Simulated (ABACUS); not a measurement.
## TaN: 7 runs along one coordinate

System: TaN (Fm-3m, 2 atoms in the cell).
Method: Kohn-Sham DFT of a periodic cell, PBE, PseudoDojo NC SR 0.4.1 PBE standard, no spin polarisation (ABACUS 3.10.1).

The 7 runs differ only in the geometry, by an even scaling of the cell at fixed fractional positions. The structure derives from a Materials Project entry.

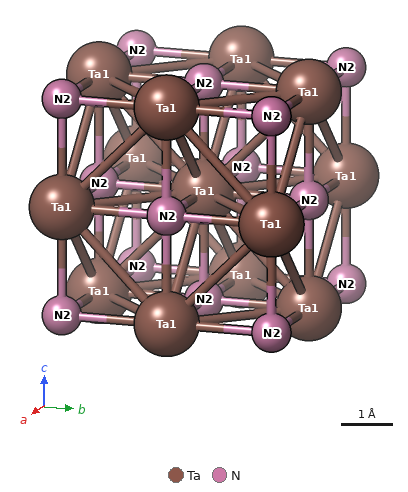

Figure 1. The structure of run 4 (ball-and-stick view of the cell 4 times as large as that of the calculation, set on its symmetry axes, seen slightly off an axis; atoms are numbered from 1 in the order of the input).

**Input file of run 4**
```
INPUT_PARAMETERS
suffix              TaN
calculation         scf
basis_type          pw
pseudo_dir          ./
symmetry            1
dft_functional      pbe
ecutwfc             84
pseudo_rcut         10
nspin               1
nbands              13
ks_solver           dav
smearing_method     fd
smearing_sigma      0.00367493
scf_thr             1e-08
scf_nmax            100
mixing_type         broyden
mixing_beta         0.7
cal_force           1
cal_stress          1
kpar                4
```

**File STRU of run 4**
```
ATOMIC_SPECIES
Ta 180.9479 Ta.upf
N 14.0070 N.upf

LATTICE_CONSTANT
1.8897261246

LATTICE_VECTORS
0.0000000000 2.2113230000 2.2113230000
2.2113230000 0.0000000000 2.2113230000
2.2113230000 2.2113230000 0.0000000000

ATOMIC_POSITIONS
Direct

Ta
0.0
1
0.5000000000 0.5000000000 0.5000000000 1 1 1

N
0.0
1
0.0000000000 0.0000000000 0.0000000000 1 1 1
```

**File KPT of run 4**
```
K_POINTS
0
Gamma
10 10 10 0 0 0
```

Command:
```bash
OMP_NUM_THREADS=1 mpirun -np 4 abacus > log
```

Run 3 differs from it as follows:
```diff
-0.0000000000 2.2113230000 2.2113230000
-2.2113230000 0.0000000000 2.2113230000
-2.2113230000 2.2113230000 0.0000000000
+0.0000000000 2.1964814589 2.1964814589
+2.1964814589 0.0000000000 2.1964814589
+2.1964814589 2.1964814589 0.0000000000
```

**Results, with one run withheld**

| run | volume per atom (Å³) | free energy per atom, from the lowest run given (meV) | pressure (GPa) |
| --- | --- | --- | --- |
| 1 | 10.164 | 37.25 | 21.21 |
| 2 | 10.381 | 14.39 | 12.76 |
| 3 | 10.597 | ? | ? |
| 4 | 10.813 | 0.00 | −1.61 |
| 5 | 11.030 | 6.34 | −7.71 |
| 6 | 11.246 | 20.47 | −13.17 |
| 7 | 11.462 | 41.59 | −18.06 |

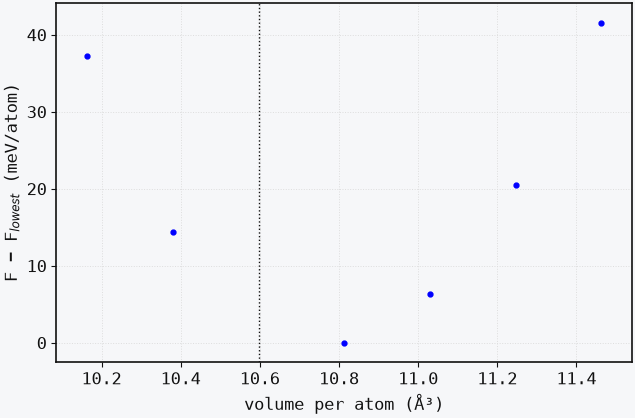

Figure 2. Free energy per atom of the runs given; the dotted line marks run 3.

Fit the runs given and predict run 3.

A cubic polynomial in V^(−2/3) (the Birch–Murnaghan form), fitted to the 6 runs given, misses them by at most 0.01 meV per atom. With x = V^(−2/3) − 0.20425 Å⁻², it reads F = 0.23851 − 1074.8 x + 5.8798e+05 x² + 4.1455e+05 x³ (meV per atom). At run 3 it gives 2.38 meV per atom, and the run itself gives 2.35. The slope of the fit gives a pressure −dF/dV of 5.21 GPa there, and the run prints 5.18 GPa. The fit has its minimum at 10.761 Å³ per atom, where V d²F/dV² gives 328 GPa: the bulk modulus at this level, since symmetry fixes the shape and the positions.

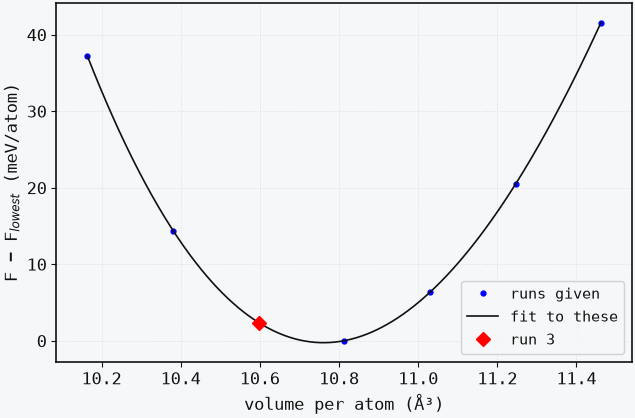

Figure 3. The fit and the withheld run.

**Some lines of the output (run 3)**
```
[...]
 E_Fermi        1.5998359935         21.7668853775
 E_Fermi        1.5921828272         21.6627587076
 E_Fermi        1.5943174534         21.6918017874
 E_Fermi        1.5897459925         21.6296038708
 E_Fermi        1.5915899525         21.6546922334
 E_Fermi        1.5918489943         21.6582166776
 E_Fermi        1.5919336193         21.6593680598
 E_Fermi        1.5919316134         21.6593407680
 E_KS(sigma->0) -151.0799510973      -2055.5481884844
 E_Fermi        1.5919282348         21.6592948009
 final etot is -2055.5509299 eV
 EFERMI = 21.659294801 eV
 TOTAL-PRESSURE: 51.824734 KBAR
 !FINAL_ETOT_IS -2055.5509298979318373 eV
```

Notes: Spin–orbit coupling is left out, which matters for Ta.

Timing: 7 timed runs behind this (PBE equation of state; inputs of 2 atoms) took 5.7 to 6.1 s of wall time each (median 5.9 s), on 4 MPI ranks of Intel Xeon Platinum 8488C (Sapphire Rapids). The hosts were shared, so the times are rough.
